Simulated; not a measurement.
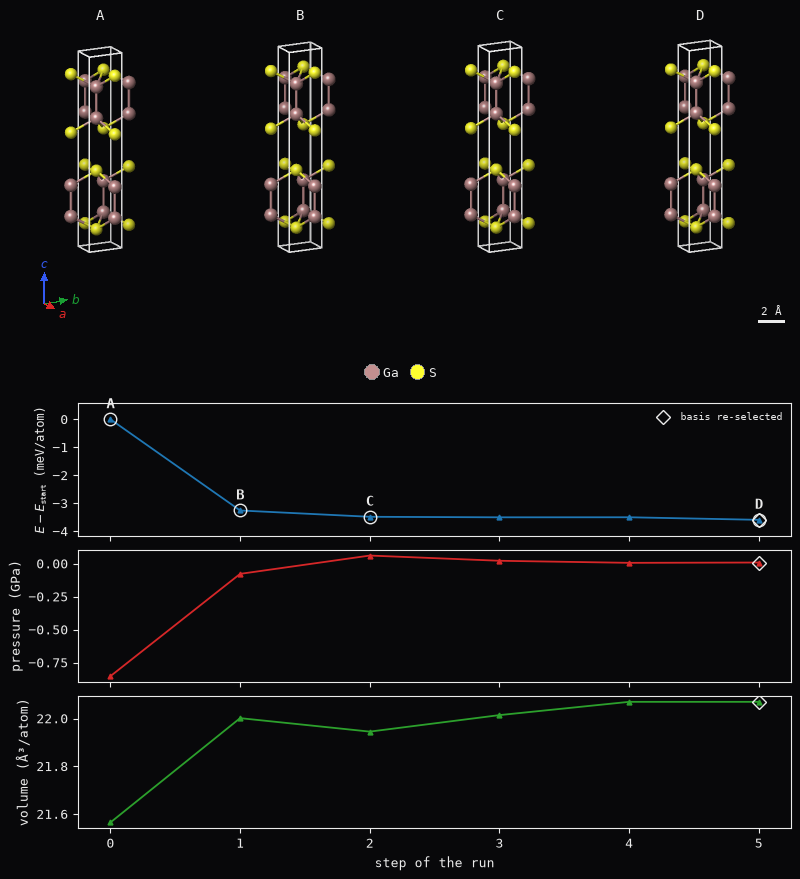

Frames of a relaxation of a crystal of GaS (set up in P6_3/mmc), marked on the history of the run. Style: ball-and-stick. Shown: the cell of the calculation, slightly off an axis.

Method: DFT PBEsol, scalar-relativistic, plane waves, PAW.

Input
```yaml
crystal:
  lattice:
    - [3.585, 0.0, 0.0]
    - [-1.7925, 3.1047010726, 0.0]
    - [0.0, 0.0, 15.5]
  atoms:
    - { symbol: Ga, position: [0.3333333333, 0.6666666667, 0.17] }
    - { symbol: Ga, position: [0.6666666667, 0.3333333333, 0.67] }
    - { symbol: Ga, position: [0.3333333333, 0.6666666667, 0.33] }
    - { symbol: Ga, position: [0.6666666667, 0.3333333333, 0.83] }
    - { symbol: S, position: [0.3333333333, 0.6666666667, 0.6] }
    - { symbol: S, position: [0.6666666667, 0.3333333333, 0.1] }
    - { symbol: S, position: [0.3333333333, 0.6666666667, 0.9] }
    - { symbol: S, position: [0.6666666667, 0.3333333333, 0.4] }
basis:
  ecutwfc: 420
kpoints:
  mp_grid: { grid: [12, 12, 2] }
hamiltonian:
  xc: pbesol
scf:
  occupations: { method: gaussian, width: 0.02 }
output:
  forces: true
  stress: true
  eigenvalues: true
relax:
  adjacent_minimum: "off"
  f_tol: 0.005
  max_steps: 80
  cell: { stress_tol: 0.05 }
```

Run as
```bash
dft run input.yaml --threads 2 --pin off --max-ram 7168MiB --backend cpu --events-out ev --progress --plain --runs-dir out
```

### What happens along the run?

The energy falls by 3.6 meV per atom in 4 accepted moves (5 points after the start). The largest force component goes from 0.21 to 0.0024 eV/Å. Pressure: −0.85 GPa at the start and 0.01 GPa at the end. The SCF was repeated once at an unchanged geometry on a basis and grid sized afresh for the cell, which shifted the energy by 0.1 meV per atom at most. The largest moves relative to the cell, 0.097 Å, are those of S5, S6, S7 and S8. S7 goes along −c. Largest moves by element: S 0.097 Å, Ga 0.062 Å. The volume changes by +2.3 %, with a = b 3.585 → 3.568 Å (−0.5 %), c 15.500 → 16.011 Å (+3.3 %). Among the contacts that change: Ga1–Ga3 2.480 → 2.437 Å, Ga1–S6 2.337 → 2.329 Å. The space group stays P6_3/mmc (No. 194). Energy changes below include the shifts from bases selected anew. From step 0 to 1: S atoms move most (0.09 Å), volume +2.0 %, energy −3.3 meV per atom. From step 1 to 2: volume −0.3 %, energy −0.2 meV per atom. From step 2 to 5: volume +0.6 %, energy −0.1 meV per atom.

```tsv
step	E − E(0), meV/atom	largest force component, eV/Å	pressure, GPa	volume, Å³/atom	note
0	0.00	0.2115	-0.85	21.565	
1	-3.26	0.0260	-0.08	22.002	
2	-3.48	0.0246	0.06	21.945	
3	-3.50	0.0015	0.02	22.014	
4	-3.50	0.0023	0.01	22.070	
5	-3.59	0.0024	0.01	22.070	same geometry, new basis
```

A run of the PBEsol cell relaxation behind this (8 atoms in its input) took 61 s (wall time) on 2 threads of Arm Neoverse V1, with a peak memory of 0.58 GiB. The host was shared, and the program was a development build.
